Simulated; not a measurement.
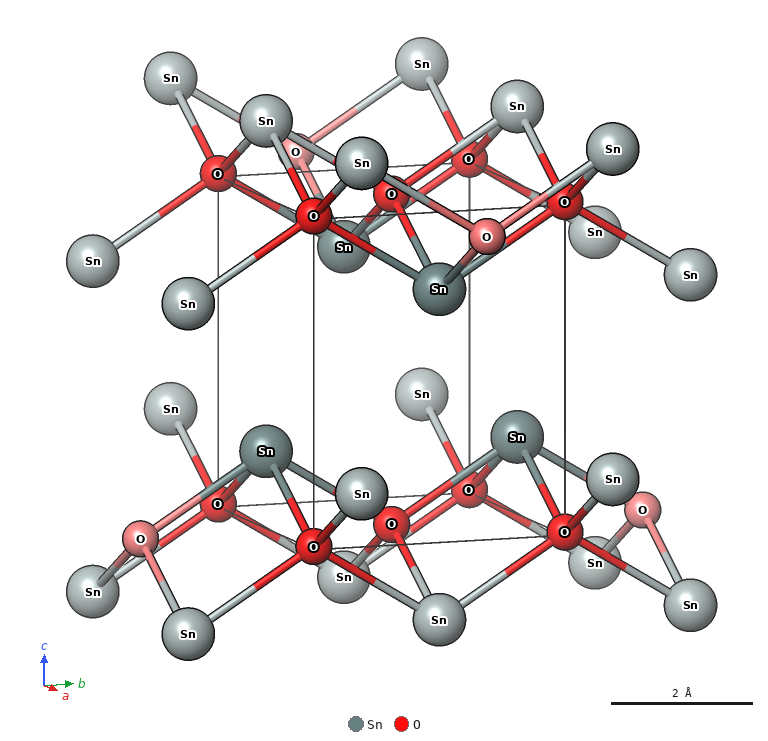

Structure drawing (ball-and-stick), viewed slightly off an axis. The parallelepiped is the simulation cell. Outside the box, the atoms bonded to those within are drawn, in fainter colours.

Input for the calculation:
```yaml
crystal:
  lattice:
    - [4.0167943881, 0.0, 0.0]
    - [0.0, 3.7926488416, 0.0]
    - [0.0, 0.0, 4.7582137882]
  atoms:
    - { symbol: Sn, position: [0.5, 0.0, 0.2334965399] }
    - { symbol: Sn, position: [0.0, 0.5, 0.7665034601] }
    - { symbol: O, position: [0.0, 0.0, 0.0096912188] }
    - { symbol: O, position: [0.5, 0.5, -0.0096912188] }
kpoints:
  mp_grid: { grid: [4, 4, 4] }
  band_path:
    path:
      - [0.0, 0.0, 0.0]
      - [0.0, 0.5, 0.0]
      - [0.5, 0.5, 0.0]
      - [0.0, 0.0, 0.5]
      - [0.0, 0.5, 0.5]
      - [0.5, 0.5, 0.5]
      - [0.0, 0.15625, 0.0]
    npoints: 1
hamiltonian:
  xc: hse06
scf:
  occupations: { method: fixed }
  n_extra_bands: 5
output:
  forces: true
  stress: true
  eigenvalues: true
```
Run as:
```sh
dft run input.yaml --threads 4 --pin off --max-ram 5529MiB --backend cpu --events-out ev --progress --plain --runs-dir out
```

Results below were computed with DFT, HSE06, plane waves, PAW; the settings were plane-wave cutoff 420 eV, a 4×4×4 mesh of k-points, no spin polarisation.

How large a gap does the method give, if there is one?

Answer. A semiconductor at this level, with a gap of 0.90 eV, indirect; the smallest direct gap is 2.70 eV.

Give the pressure and its sign.

Answer. The computed pressure is -2.9 GPa (stretched: it would shrink). The stress isn't hydrostatic: its largest component is 4.9 GPa in size.

The structure was taken from a structure based on an entry of the Crystallography Open Database. The cell was then strained or its atoms displaced on purpose. The program was used for an electronic-structure calculation on it.

Time and hardware: the HSE06 single point behind this (4 atoms in its input) needed 44 s on 4 threads of Arm Neoverse V1, with a peak memory of 1.4 GiB. The host was shared, so the time is rough. The program was a development build.
